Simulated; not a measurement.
```cif
data_structure
_symmetry_space_group_name_H-M 'P 1'
_symmetry_Int_Tables_number 1
_cell_length_a 5.2368
_cell_length_b 5.2368
_cell_length_c 2.9080
_cell_angle_alpha 90.000
_cell_angle_beta 90.000
_cell_angle_gamma 120.000
_cell_volume 69.07
loop_
_atom_site_label
_atom_site_type_symbol
_atom_site_fract_x
_atom_site_fract_y
_atom_site_fract_z
_atom_site_occupancy
Ta1 Ta 0.00000 0.00000 0.00000 1
Ta2 Ta 0.33333 0.66667 0.50000 1
Ta3 Ta 0.66667 0.33333 0.50000 1
N1 N 0.50000 0.00000 0.00000 1
N2 N 0.50000 0.50000 0.00000 1
N3 N 0.00000 0.50000 0.00000 1
```

Space group P6/mmm; changed on purpose from its base cell (equal xx and yy strain of +1 %, PAW files); computed pressure about 5 GPa in this cell.

Method: DFT, PBE, PAW with the program's default frozen-core files, scalar-relativistic.

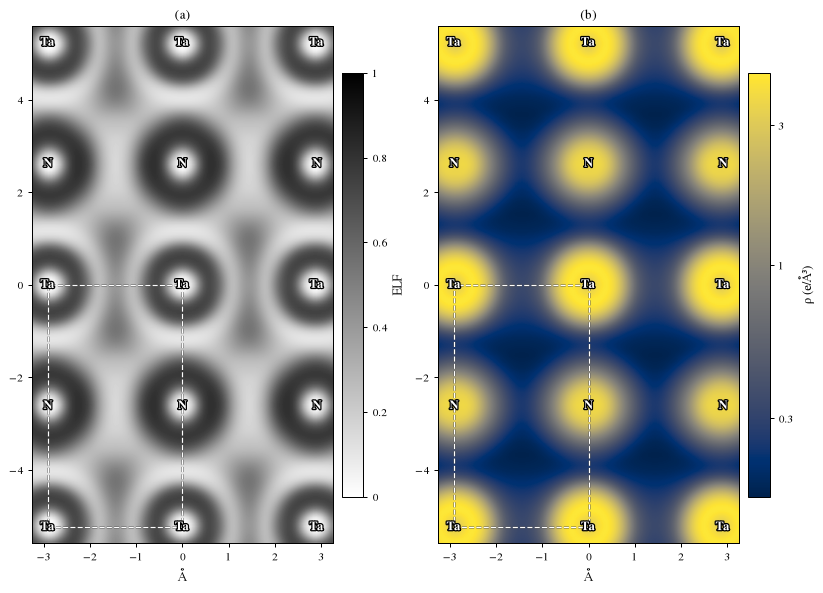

TaN. (a) electron localisation function; (b) valence electron density on the (11̄0) plane of the conventional cell.

The density is the valence pseudo-density of a PAW calculation; it isn't the true density close to the nuclei.

Q: Interpret the plot.

A: The section cuts through Ta and N sites. Ta–Ta (2.91 Å): ρ is about 0.34 e/Å³ halfway; the ELF is about 0.40 at the midpoint. Between the atoms the lowest density in this plane is 0.16 e/Å³. The features right at Ta lie inside the PAW spheres, where the map follows smoothed inner orbitals and isn't to be read closely.

Q: Does the calculation give a band gap?

A: It has no gap at the Fermi level in this calculation; for some compounds with open d or f shells that is a failure of the functional, or of the magnetic order tried, and not a property.

The run behind this (6 atoms in its input) took 4.4 s of wall time on 2 threads of Arm Neoverse V1, with a peak memory of 0.42 GiB. Launch command: `dft run input.yaml --threads 2 --pin off --max-ram 6144MiB --backend cpu --events-out ev --progress --plain --runs-dir out`. The host was shared, and the program was a development build.
